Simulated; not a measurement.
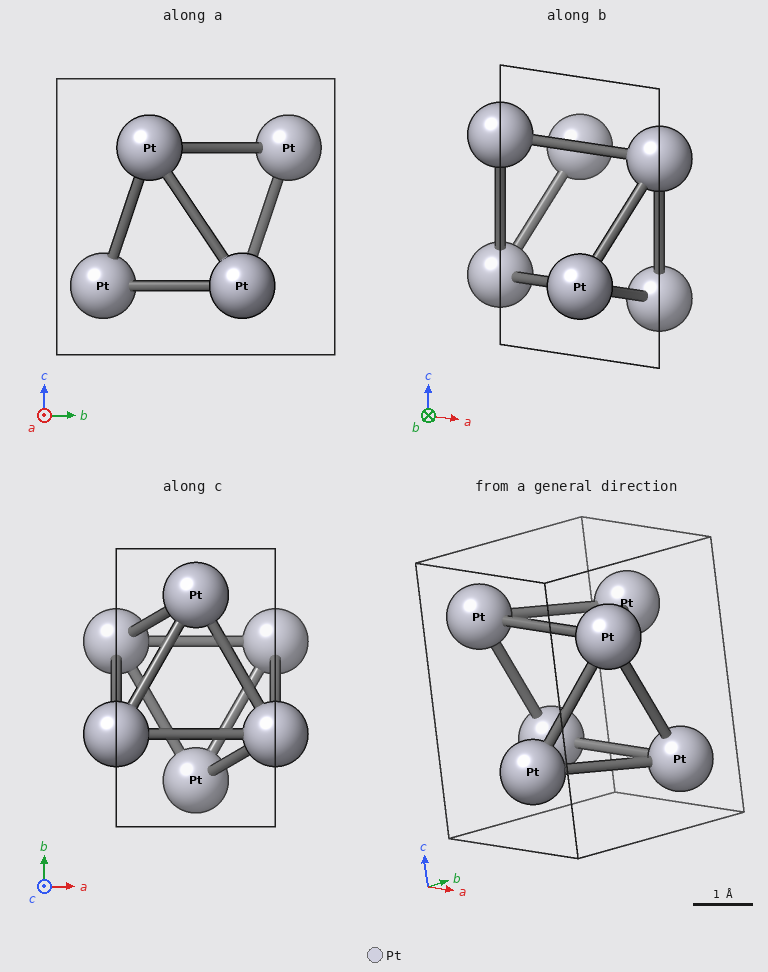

We look at a ball-and-stick model of the crystal along the a axis, along the b axis, along the c axis and from a general direction. The parallelepiped is the conventional unit cell.

Unit-cell dimensions: a = 2.77 Å, b = 4.78 Å, c = 4.81 Å, α = 90.00°, β = 98.58°, γ = 90.00°.

Question: How many atoms are there in one cell?

Answer: 4 (platinum), counting shared atoms by their share.

Question: To which lattice type does it belong?

Answer: Base-centred monoclinic.

Question: What space-group symmetry does the structure have?

Answer: C2/c (No. 15), with Pt on 4e.

The initial geometry was a structure listed in the Materials Project. The cell was then strained or its atoms displaced on purpose. The program was used for an electronic-structure calculation on it.

Run time: the r2SCAN single point behind this (2 atoms in its input) took 1.8 min on one thread of Intel Xeon at 2.5 GHz (Skylake/Cascade Lake), with a peak memory of 0.89 GiB. The host was shared, and the program was a development build.
